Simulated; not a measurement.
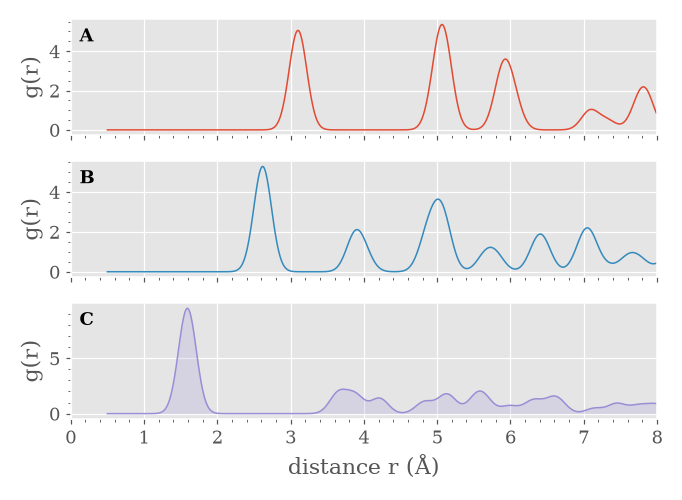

Element-resolved g(r), computed from the atomic positions of SiO₂, each distance broadened by a Gaussian of σ = 0.12 Å. Basis of the simulation: the geometry relaxed at fixed volume with DFT r2SCAN, scalar-relativistic, plane waves, PAW.

```cif
data_structure
_symmetry_space_group_name_H-M 'P 1'
_symmetry_Int_Tables_number 1
_cell_length_a 5.0131
_cell_length_b 5.0131
_cell_length_c 7.3331
_cell_angle_alpha 90.000
_cell_angle_beta 90.000
_cell_angle_gamma 90.000
_cell_volume 184.29
loop_
_atom_site_label
_atom_site_type_symbol
_atom_site_fract_x
_atom_site_fract_y
_atom_site_fract_z
_atom_site_occupancy
Si1 Si 0.00000 0.00000 0.00000 1
Si2 Si 0.00000 0.50000 0.25000 1
O1 O 0.25000 0.58703 0.37500 1
O2 O 0.08703 0.25000 0.12500 1
O3 O 0.75000 0.41297 0.37500 1
O4 O 0.91297 0.75000 0.12500 1
Si3 Si 0.50000 0.50000 0.50000 1
Si4 Si 0.50000 0.00000 0.75000 1
O5 O 0.75000 0.08703 0.87500 1
O6 O 0.58703 0.75000 0.62500 1
O7 O 0.25000 0.91297 0.87500 1
O8 O 0.41297 0.25000 0.62500 1
```

### Assign each lettered curve to its atom pair.

panel A is Si–Si (first distance 3.11 Å); panel B is O–O (first distance 2.62 Å); panel C is Si–O (first distance 1.61 Å).

### Tabulate the first and second shells, merging distances less than 0.12 Å apart and averaging over sites.

```
 pair  first shell (Å)  neighbours in it  second shell (Å)  neighbours in the second
Si–Si             3.11       4 Si per Si         5.01–5.10                        12
  O–O        2.62–2.65         6 O per O              3.88                         4
 Si–O             1.61        4 O per Si              3.66                         4
```

A run of the r2SCAN fixed-volume relaxation behind this (6 atoms in its input) took 2.5 min (wall time) on one thread of Arm Neoverse V1. Launch command: `dft run input.yaml --threads 1 --pin off --max-ram 2560MiB --backend cpu --events-out ev --progress --plain --runs-dir out`. The host was shared, so the time is rough. The program was a development build.
